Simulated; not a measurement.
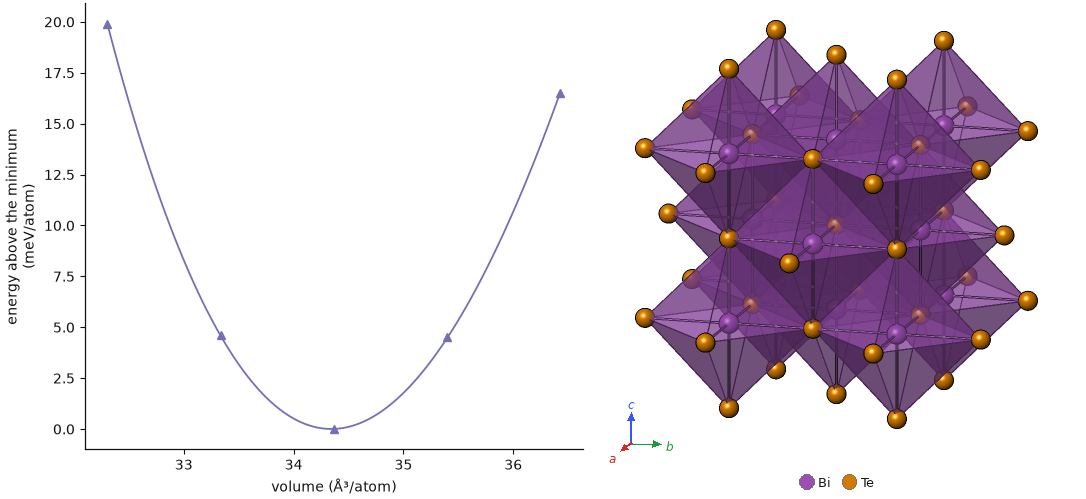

The plot gives the computed energy above the minimum against volume for BiTe, space group Fm-3m (No. 225). The conventional cell is drawn beside the plot.

Cell as given: a = 4.598 Å, b = 4.598 Å, c = 4.598 Å, α = 60.00°, β = 60.00°, γ = 60.00°; 2 atoms.

Method: third-order Birch-Murnaghan fit to density functional energies at scaled volumes of the given relaxed cell, shape and atoms relaxed at each volume (as far as symmetry leaves them free); energies count from the fitted minimum; plane waves with PAW datasets, Γ-centred k mesh. Level: PBE, no spin polarisation.

```csv
setting,value
wave cutoff,420 eV
k mesh,12×12×12
occupations,Gaussian
smearing width,0.1 eV
```

> What equilibrium volume and bulk modulus follow from the curve?

A third-order Birch–Murnaghan fit gives V0 = 34.34 Å³/atom, B0 = 46.8 GPa and B′ = 4.7.

> Is there a gap?

No, the levels on the k mesh show a metal at every point.

Timing: 5 of the runs behind this (inputs of 2 atoms) took 2.6 to 4.2 s of wall time each (median 2.9 s), on 1 to 2 threads of AMD EPYC 9R45 (Zen 5) or Intel Xeon 6975P-C (Granite Rapids). The hosts were shared with other jobs. The program was a development build.
